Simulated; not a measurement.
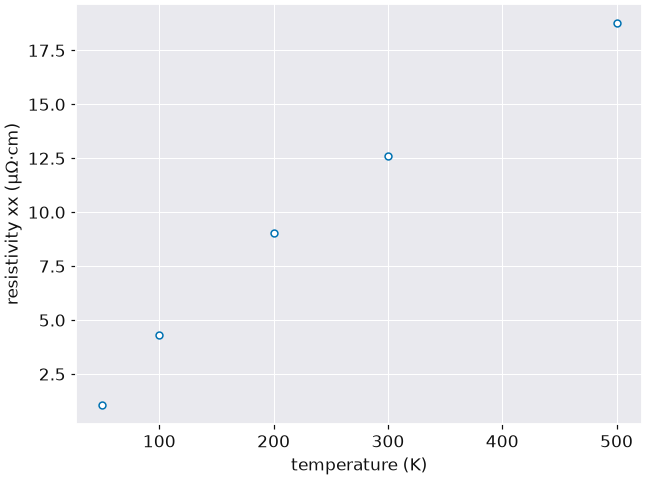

The plot gives the computed resistivity xx against temperature.

How it was computed, with an electronic-structure code: plane-wave density functional theory, PAW datasets, Methfessel-Paxton smearing 0.2 eV: resistivity and Hall coefficient from the Boltzmann equation with scattering by harmonic phonons alone, displaced supercell. Level: PBE, no spin polarisation.

### For which of these solids was it computed?
A. ZrRu, Pm-3m (No. 221), 17.5 Å³/atom
B. Sn₂Ir, Fm-3m (No. 225), 22.2 Å³/atom
C. InRh, Pm-3m (No. 221), 17.0 Å³/atom
D. LaZn, Pm-3m (No. 221), 26.6 Å³/atom

C, InRh: resistivity xx from 1.1 μΩ·cm to 18.8 μΩ·cm. The others give: ZrRu, resistivity xx from 0.2 μΩ·cm to 11.9 μΩ·cm; LaZn, resistivity xx from 4.5 μΩ·cm to 71.6 μΩ·cm; Sn₂Ir, resistivity xx from 1.6 μΩ·cm to 31.3 μΩ·cm.

For InRh, limits of the calculation: no spin-orbit coupling, which matters for these elements; not converged in the fine mesh; small supercell, couplings not converged in it.

For LaZn, limits of the calculation: no spin-orbit coupling, which matters for these elements; not converged in the fine mesh; small supercell, couplings not converged in it.

For Sn₂Ir, limits of the calculation: no spin-orbit coupling, which matters for these elements; not converged in the fine mesh; small supercell, couplings not converged in it.

For ZrRu, limits of the calculation: not converged in the fine mesh; small supercell, couplings not converged in it.

Cost: 4 timed runs behind this (PBE phonon) needed 20 s to 4.6 min of wall time each, on 8 threads of various Arm Neoverse and Intel Xeon processors. Launch command: `dft run input.yaml --threads 8 --pin off --max-ram 15360MiB --backend cpu --events-out ev --progress --plain --runs-dir out`. The hosts were shared, and the program was a development build.
